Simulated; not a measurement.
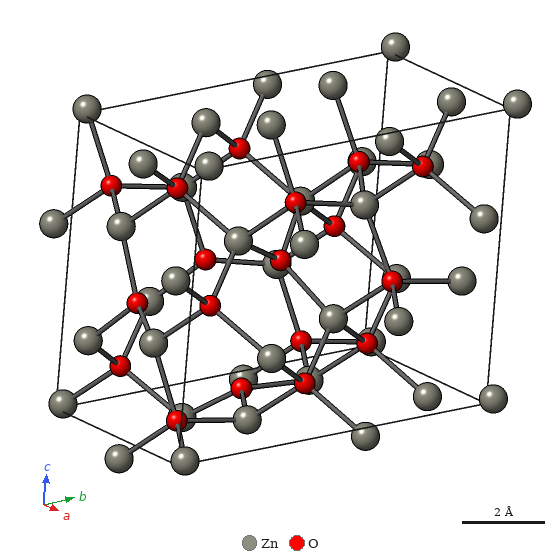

We look at a ball-and-stick model of the crystal slightly off an axis. Atoms at the boundary of the supercell (the box) are drawn once for each face, edge or corner they touch. The host is ZnO, in a cell of 36 sites, and the cell is neutral.

> What kind of defect was put in?

A zinc vacancy. Around the empty site lie four O at about 2.2 to 2.3 Å.

Setup: DFT PBE, scalar-relativistic, plane waves, PAW; E_cut = 420 eV, a 2×2×2 k-point mesh, Gaussian smearing of 0.01 eV, collinear spins.

> Does the defective cell carry a moment?

Yes, a net moment of 2.0 μB per cell in this solution.

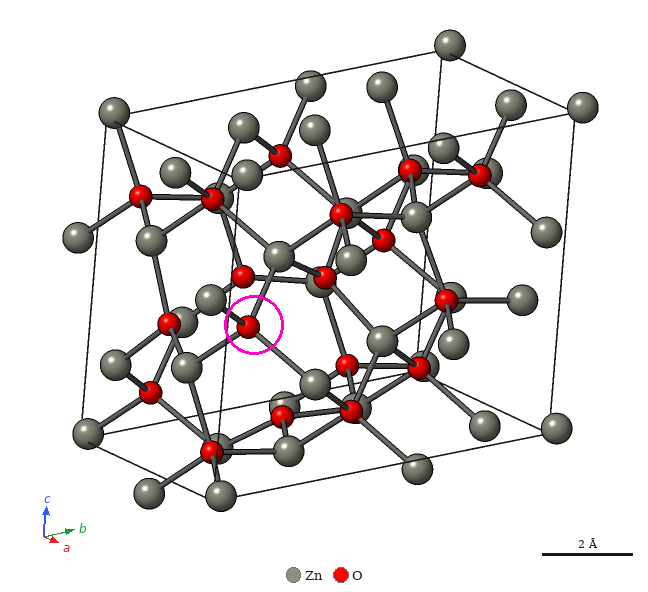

The same cell with a ring at the defect's site.

The atoms were relaxed in the host's cell with DFT PBE, scalar-relativistic, plane waves, PAW.

Time and hardware: the PBE relaxation behind this (35 atoms in its input) took 3.2 min on 4 threads of Intel Xeon Platinum 8375C (Ice Lake), with a peak memory of 2.1 GiB. The machine was shared, so the time is rough. The program was a development build.
